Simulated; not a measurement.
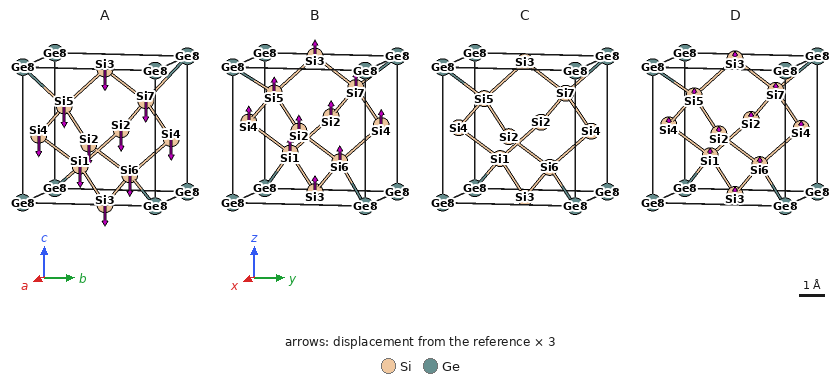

A scan of solid Si7Ge (P-43m): the whole Si sublattice is shifted rigidly, along Cartesian [0 0 1], all else fixed. A ball-and-stick model of the cell of the calculation, seen slightly off an axis. Purple arrows: displacements from the reference.

Method: DFT PBEsol, scalar-relativistic, plane waves, PAW. Set-up: plane-wave cutoff 420 eV; k-point mesh 6 × 6 × 6; occupations gaussian; smearing width 0.03 eV; no spin polarisation. Energies (free energies at the smearing named) are counted from the relaxed crystal.

> Rank the frames from lowest to highest energy.

Lowest first: C (the displacement 0.00 Å, 0 meV/cell), D (the displacement 0.1125 Å, 79 meV/cell), B (the displacement 0.225 Å, 312 meV/cell), A (the displacement −0.30 Å, 547 meV/cell). Over the whole scan: of the computed points the lowest is at the displacement 0.00 Å, 0 meV/cell. At the ends of the scan the energy is 547 meV/cell (−0.30 Å) and 547 meV/cell (0.30 Å). A fit over the points gives a curvature at zero of about 13 eV/Å² per cell. The well is symmetric. At the highest point the shortest interatomic distance is 2.23 Å, against 2.36 Å in the reference. The distortion takes the space group from P-43m to Cmm2.

Timing: 9 of the runs behind this (PBEsol single point; inputs of 8 atoms) needed 5.3 to 7 s of wall time each (median 5.5 s), on 2 threads of Intel Xeon 6975P-C (Granite Rapids) or Intel Xeon Platinum 8259CL (Skylake/Cascade Lake). The hosts were shared, and the program was a development build.
